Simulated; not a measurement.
# B₁₈P₁₉ (cell with a defect): what the fields show

Input file:

```
crystal:
  lattice:
    - [4.7996152734, -2.7710591701, 5.3056159553]
    - [-1.0e-10, 5.5421183402, 5.3056159553]
    - [-4.7996152734, -2.7710591701, 5.3056159553]
  atoms:
    - { symbol: B, position: [0.6112374828, 0.2779041494, 0.6112374828] }
    - { symbol: B, position: [0.2779041494, 0.6112374828, 0.6112374828] }
    - { symbol: B, position: [0.9445708161, 0.2779041494, 0.2779041494] }
    - { symbol: B, position: [0.2779041494, 0.2779041494, 0.9445708161] }
    - { symbol: B, position: [0.6112374828, 0.6112374828, 0.2779041494] }
    - { symbol: B, position: [0.9445708161, 0.9445708161, 0.6112374828] }
    - { symbol: B, position: [0.2779041494, 0.9445708161, 0.2779041494] }
    - { symbol: B, position: [0.9445708161, 0.6112374828, 0.9445708161] }
    - { symbol: B, position: [0.6112374828, 0.9445708161, 0.9445708161] }
    - { symbol: B, position: [0.2223485939, 0.2223485939, 0.5556819272] }
    - { symbol: B, position: [0.8890152606, 0.5556819272, 0.5556819272] }
    - { symbol: B, position: [0.5556819272, 0.2223485939, 0.2223485939] }
    - { symbol: B, position: [0.8871356488, 0.2227876262, 0.8909631864], spin: 0.1 }
    - { symbol: B, position: [0.2223485939, 0.5556819272, 0.2223485939] }
    - { symbol: B, position: [0.5556819272, 0.8890152606, 0.5556819272] }
    - { symbol: B, position: [0.8909779554, 0.8870879897, 0.2080166798], spin: 0.1 }
    - { symbol: B, position: [0.5556819272, 0.5556819272, 0.8890152606] }
    - { symbol: B, position: [0.2192099974, 0.8820851814, 0.8936874659], spin: 0.1 }
    - { symbol: P, position: [0.7359847394, 0.4026514061, 0.7359847394] }
    - { symbol: P, position: [0.4026514061, 0.7359847394, 0.7359847394] }
    - { symbol: P, position: [0.0693180728, 0.4026514061, 0.4026514061] }
    - { symbol: P, position: [0.4026514061, 0.4026514061, 0.0693180728] }
    - { symbol: P, position: [0.7359847394, 0.7359847394, 0.4026514061] }
    - { symbol: P, position: [0.0736942937, 0.0651833802, 0.7329876755], spin: 0.1 }
    - { symbol: P, position: [0.4026514061, 0.0693180728, 0.4026514061] }
    - { symbol: P, position: [0.0733671222, 0.7406689642, 0.0486573142], spin: 0.1 }
    - { symbol: P, position: [0.7322985037, 0.0694037739, 0.0681355978], spin: 0.1 }
    - { symbol: P, position: [0.3470958506, 0.3470958506, 0.6804291839] }
    - { symbol: P, position: [0.0137625172, 0.6804291839, 0.6804291839] }
    - { symbol: P, position: [0.6804291839, 0.3470958506, 0.3470958506] }
    - { symbol: P, position: [0.0189070352, 0.3453928291, 0.0165972633], spin: 0.1 }
    - { symbol: P, position: [0.3470958506, 0.6804291839, 0.3470958506] }
    - { symbol: P, position: [0.6804291839, 0.0137625172, 0.6804291839] }
    - { symbol: P, position: [0.0201728028, 0.0272094661, 0.345784906], spin: 0.1 }
    - { symbol: P, position: [0.6804291839, 0.6804291839, 0.0137625172] }
    - { symbol: P, position: [0.3535213697, 0.015725945, 0.0157242724], spin: 0.1 }
    - { symbol: P, position: [0.0485147607, 0.056701167, 0.0423301151], spin: 0.1 }
  host:
    lattice:
      - [3.1997435156, 0.0, 0.0]
      - [-1.5998717578, 2.7710591701, 0.0]
      - [0.0, 0.0, 5.3056159553]
    atoms:
      - { symbol: B, position: [0.6666666667, 0.3333333333, 0.500379115] }
      - { symbol: B, position: [0.3333333333, 0.6666666667, 0.000379115] }
      - { symbol: P, position: [0.6666666667, 0.3333333333, 0.874620885] }
      - { symbol: P, position: [0.3333333333, 0.6666666667, 0.374620885] }
basis:
  ecutwfc: 420
  xc_grid: 2
kpoints:
  mp_grid: { grid: [2, 2, 2], shift: [0.5, 0.5, 0.5] }
hamiltonian:
  xc: pbe
scf:
  occupations: { method: gaussian, width: 0.01 }
output:
  forces: true
  stress: false
  eigenvalues: true
  populations: true
  charged_corrections:
    defect_position: [0.05555556, 0.05555556, 0.05555556]
    epsilon: [[9.0331, 0.0, 0.0], [0.0, 9.0331, 0.0], [0.0, 0.0, 9.5572]]
  write_density: true
  write_potential: true
  elf: true
  volumetric_format: npy
magnetization:
  spin_polarized: true
relax:
  adjacent_minimum: "off"
  f_tol: 0.025
  max_steps: 45
```

Run with:

```sh
dft run input.yaml --threads 4 --pin off --max-ram 10240MiB --backend cpu --events-out ev --progress --plain --runs-dir out
```

The fields are those of the run's last geometry, not of the input's.

The program warned that a starting moment wasn't kept; spin-polarised, but the moments vanished.

Level of theory: DFT PBE, scalar-relativistic, plane waves, PAW.

The density is the valence pseudo-density of a PAW calculation; it isn't the true density close to the nuclei.

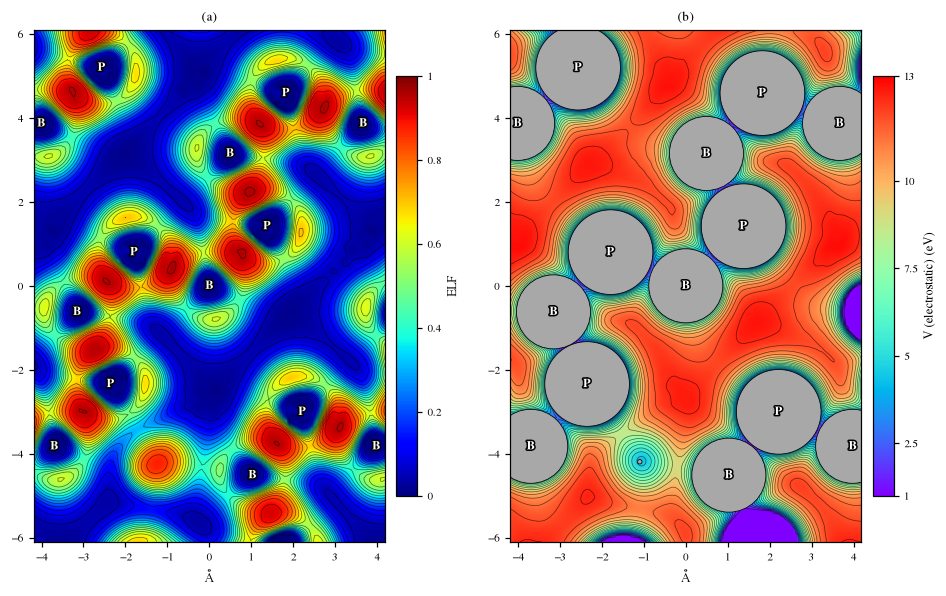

Figure 1. (a) electron localisation function; (b) electrostatic potential (local pseudopotential plus Hartree) felt by an electron on the (101̄) plane of the calculation cell. Grey discs cover the atomic cores in the potential map.

Question: Interpret the plot.

Answer: Atoms in the plane: B and P.
B–P (1.90 Å): the ELF peaks at about 0.95 between the atoms.
B–P (1.96 Å): the ELF peaks at about 0.95 between the atoms.
B–P (1.98 Å): the ELF peaks at about 0.95 between the atoms.
Outside the cores the potential energy rises away from the atoms and is highest about 1.8 Å from the nearest atoms; its zero is arbitrary.

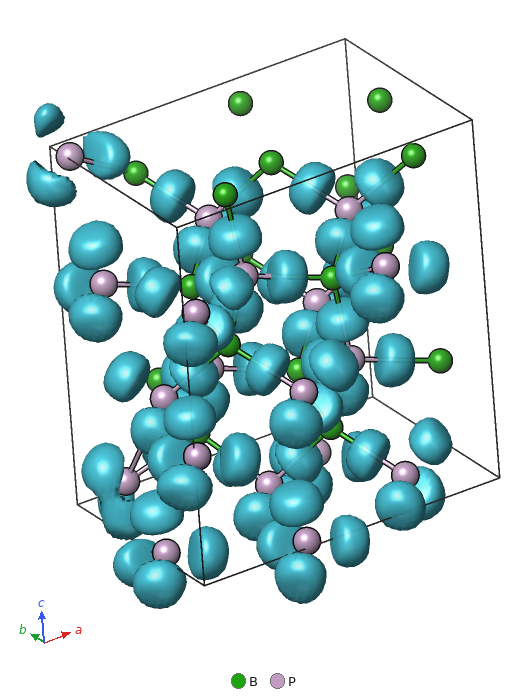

Figure 2. Isosurface of the electron localisation function at 0.8 (cyan), seen slightly off an axis. Core shells and regions of very low density are left out. Sticks mark near contacts.

Question: Describe the localisation domains.

Answer: The surface consists of 71 regions between bonded B–P atoms, one region between bonded P–P atoms, one region on P in which the atom's valence shell and bonds are merged and one lobe on P, pointing away from the bonds (lone pairs), counted in one cell of 37 atoms. Any copies at cell faces, edges or corners count once. Along the contacts the grid gives the following. B–P (1.84 Å): the ELF peaks at about 0.90 between the atoms. P–P (2.02 Å): the ELF peaks at about 0.90 between the atoms.

Question: Metal or insulator at this level of theory?

Answer: It has no gap at the Fermi level at this level of theory.

Time and hardware: the PBE relaxation behind this (37 atoms in its input) needed 11 min on 4 threads of Intel Xeon at 2.5 GHz (Skylake/Cascade Lake), with a peak memory of 1.4 GiB. The machine was shared, so the time is rough. The program was a development build.
